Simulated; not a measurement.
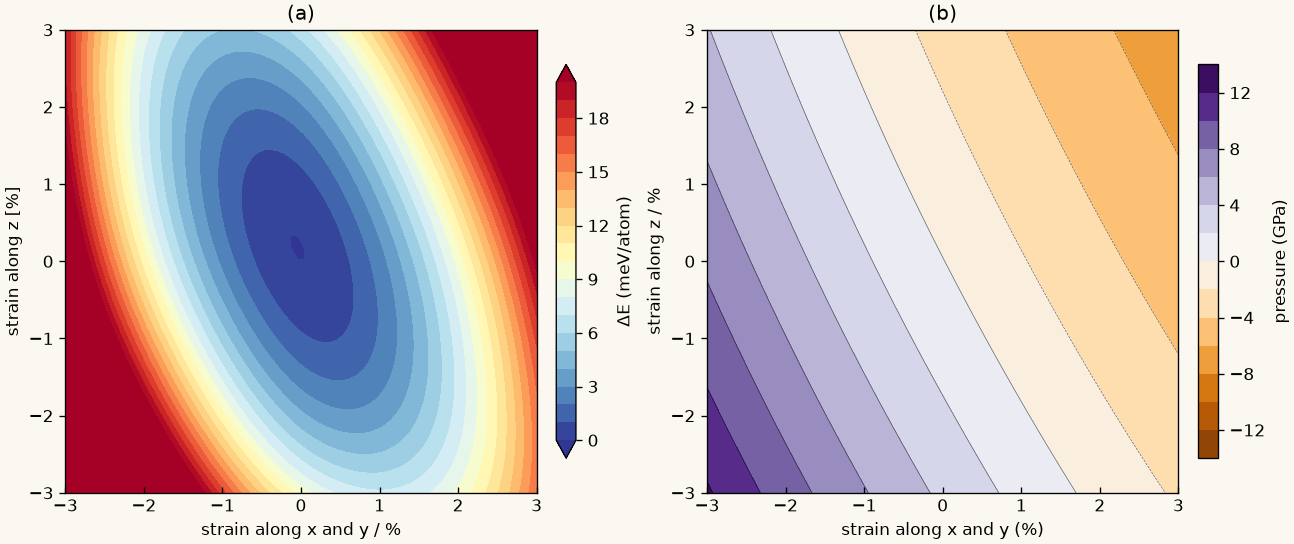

Ag (P6_3/mmc, No. 194; 4 atoms in the cell). The cell is strained homogeneously, by one strain along x and y and another along z, with fractional coordinates fixed (x along [1 0 0], z along [0 0 1] of the conventional cell). First axis: strain along x and y. Second axis: strain along z. Grid: 5 × 5 points. Energies: meV/atom, counted from the lowest grid point. The calculation used DFT r2SCAN, scalar-relativistic, plane waves, PAW. Settings: cutoff 500 eV, k-mesh 18×18×6 in the order of the run's cell vectors, gaussian smearing 0.15 eV, no spin polarisation.

Panel (a) is the energy and panel (b) the computed pressure on the same grid.

In the figure: filled contours, one colour for all values above the top of the scale. Between grid points the surface is interpolated.

Question: How does the pressure vary over the map, and what is it at the lowest grid point?

Answer: It runs from −7.0 GPa at strain along x and y = 3.0 %, strain along z = 3.0 % to 12.2 GPa at strain along x and y = −3.0 %, strain along z = −3.0 %. At the lowest grid point, strain along x and y = 0.0 %, strain along z = 0.0 %, it is 0.1 GPa.

```
strain along z ↓, strain along x and y →  −3.0  −1.5   0.0   1.5   3.0
                                     3.0   4.1   0.4  −2.6  −5.1  −7.0
                                     1.5   5.8   1.8  −1.4  −4.0  −6.1
                                     0.0   7.6   3.5   0.1  −2.7  −5.0
                                    −1.5   9.8   5.4   1.7  −1.3  −3.7
                                    −3.0  12.2   7.5   3.6   0.4  −2.3
```
